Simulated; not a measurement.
System: Mo₂N, space group I4_1/amd (No. 141).

Input file:
```
crystal:
  lattice:
    - [-2.1387227814, 2.1387227814, 4.0540836626]
    - [2.1387227814, -2.1387227814, 4.0540836626]
    - [2.1387227814, 2.1387227814, -4.0540836626]
  atoms:
    - { symbol: Mo, position: [0.2597498325, 0.2597498325, 0.0] }
    - { symbol: Mo, position: [0.0097498325, 0.5097498325, 0.5] }
    - { symbol: Mo, position: [0.4902501675, 0.9902501675, 0.5] }
    - { symbol: Mo, position: [0.7402501675, 0.7402501675, 0.0] }
    - { symbol: "N", position: [0.0, 0.0, 0.0] }
    - { symbol: "N", position: [0.75, 0.25, 0.5] }
basis:
  ecutwfc: 420
kpoints:
  mp_grid: { grid: [12, 12, 12] }
hamiltonian:
  xc: pbe
scf:
  occupations: { method: fermi_dirac, width: 0.15 }
output:
  eigenvalues: true
phonons:
  method: dfpt
  eigenvectors: true
```

Launched with:
```bash
dft run input.yaml --threads 2 --pin off --max-ram 7168MiB --backend cpu --events-out ev --progress --plain --runs-dir out
```

Method: harmonic phonon frequencies at the zone centre with atoms at rest in the given cell, without the long-range term of polar modes, the three translations left out, imaginary frequencies are negative; plane waves with PAW datasets, Γ-centred k mesh. Level: PBE, no spin polarisation.

```json
{"setting": "wave cutoff", "value": "420 eV"}
{"setting": "k mesh", "value": "12×12×12"}
{"setting": "occupations", "value": "Fermi–Dirac"}
{"setting": "smearing width", "value": "0.15 eV"}
{"setting": "volume relative to the relaxed cell", "value": "1.02"}
{"setting": "phonon method", "value": "linear response"}
```

Predict the zone-centre optical phonon frequencies (the three acoustic modes are left out).

One mode is imaginary, the softest at 71.7i cm⁻¹, so the structure is dynamically unstable. The highest mode lies at 586.9 cm⁻¹. The optical modes lie at 71.7i, 96.8 (×2), 156.9 (×2), 169.7 (×2), 193.8, 204.0, 348.7 (×2), 376.3 (×2), 551.7, 586.9 cm⁻¹.

| frequency (cm⁻¹) |
| --- |
| −71.7 |
| 96.8 |
| 96.8 |
| 156.9 |
| 156.9 |
| 169.7 |
| 169.7 |
| 193.8 |
| 204.0 |
| 348.7 |
| 348.7 |
| 376.3 |
| 376.3 |
| 551.7 |
| 586.9 |

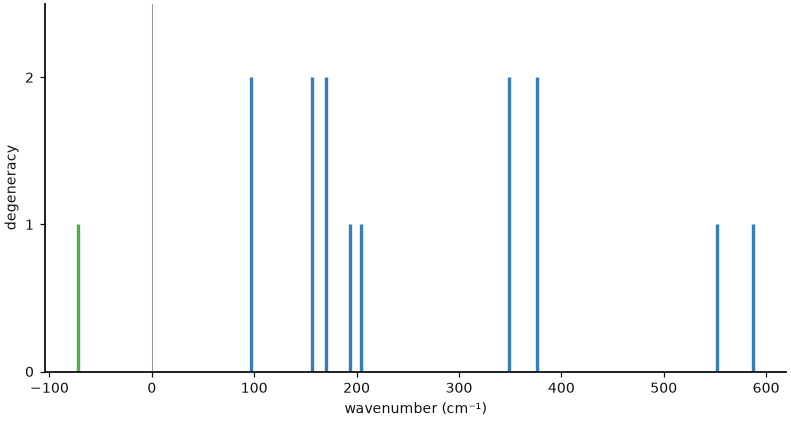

Imaginary frequencies are drawn as negative.

Limits of the calculation: metal sensitive to the k mesh.

The PBE phonon run behind this took 5.9 min (wall time) on 2 threads of Arm Neoverse V1, with a peak memory of 2.6 GiB. The host was shared with other jobs. The program was a development build.
